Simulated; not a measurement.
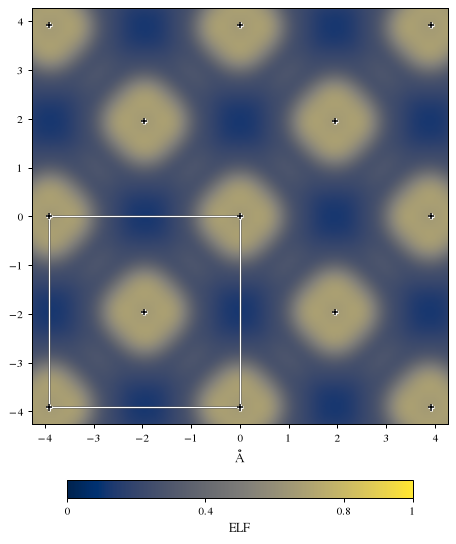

The ELF on a plane through atoms (crosses mark nuclei in the plane).

The calculation used an electronic-structure code, DFT PBE, scalar-relativistic, plane waves, PAW.

Candidates:
A. WS₂, a = 5.52 Å, b = 7.70 Å, c = 8.43 Å, α = 85.51°, β = 70.89°, γ = 76.17°. Space group R3m; a cell that goes back to a database of computed crystals (as listed there, or changed since), not necessarily the ambient phase.
B. Pt, a = 3.92 Å, b = 3.92 Å, c = 3.92 Å, α = 90.00°, β = 90.00°, γ = 90.00°. Space group Fm-3m; computed pressure about 12 GPa in this cell.
C. ZnO, a = 3.25 Å, b = 3.25 Å, c = 10.41 Å, α = 90.00°, β = 90.00°, γ = 60.00°. Space group P6₃mc; computed pressure about 5 GPa in this cell.

Question: Which candidate gave the map?

Answer: Candidate B: Pt on the (100) plane of the conventional cell, which holds Pt. Pt–Pt (2.77 Å): the ELF is about 0.30 at the midpoint; no localised pair shows between them.

Timing: 3 timed runs behind this (PBE single point) needed 2.7 to 13 s of wall time each, on 1 to 4 threads of various Arm Neoverse and Intel Xeon processors. The hosts were shared, so the times are rough. The program was a development build.
